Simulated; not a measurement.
Take the following structure.

```
CELL_PARAMETERS angstrom
6.60512 0.00000 0.00000
0.00000 6.60512 0.00000
0.00000 0.00000 6.60512
ATOMIC_POSITIONS crystal
Ta 0.50000 0.50000 0.99148
Ta 0.75000 0.25000 0.25000
Ta 0.75000 0.75000 0.75000
Ta 0.00000 0.50000 0.00000
Ta 0.25000 0.25000 0.75000
Ta 0.50000 0.00000 0.00000
Ta 0.50000 0.50000 0.50000
Ta 0.75000 0.25000 0.75000
Ta 0.00000 0.00000 0.49148
Ta 0.25000 0.75000 0.75000
Ta 0.25000 0.25000 0.25000
Ta 0.50000 0.00000 0.50000
Ta 0.75000 0.75000 0.25000
Ta 0.00000 0.50000 0.50000
Ta 0.00000 0.00000 0.00000
Ta 0.25000 0.75000 0.25000
```

### Characterise the structure given above.

The element is tantalum. It belongs to space group I4mm (No. 107) and has a body-centred tetragonal lattice. The cell holds 16 atoms. Each Ta has eight Ta in a cubic arrangement at 2.83 to 2.89 Å. Some metal-metal contacts may not be counted. The bonds build a three-dimensional framework.

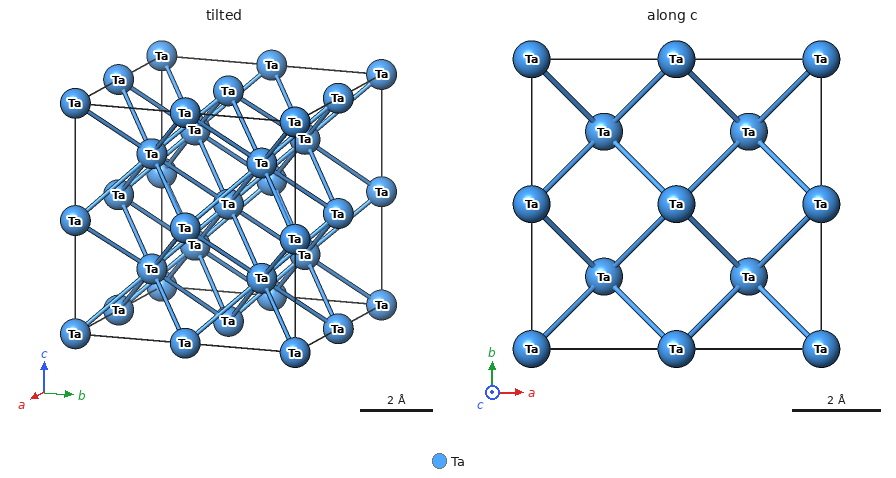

Shown here is a ball-and-stick view of the crystal, taken slightly off an axis and along the c axis. The outline marks the conventional unit cell.

It goes back to a structure as deposited in the Crystallography Open Database. The cell was then strained or its atoms displaced on purpose. A calculation with the program used it as input.

Timing: the PBE single point behind this (8 atoms in its input) took 27 s of wall time on 2 threads of Intel Xeon Platinum 8259CL (Skylake/Cascade Lake), with a peak memory of 0.91 GiB. The command was `dft run input.yaml --threads 2 --pin off --max-ram 5120MiB --backend cpu --events-out ev --progress --plain --runs-dir out`. The host was shared, so the time is rough. The program was a development build.
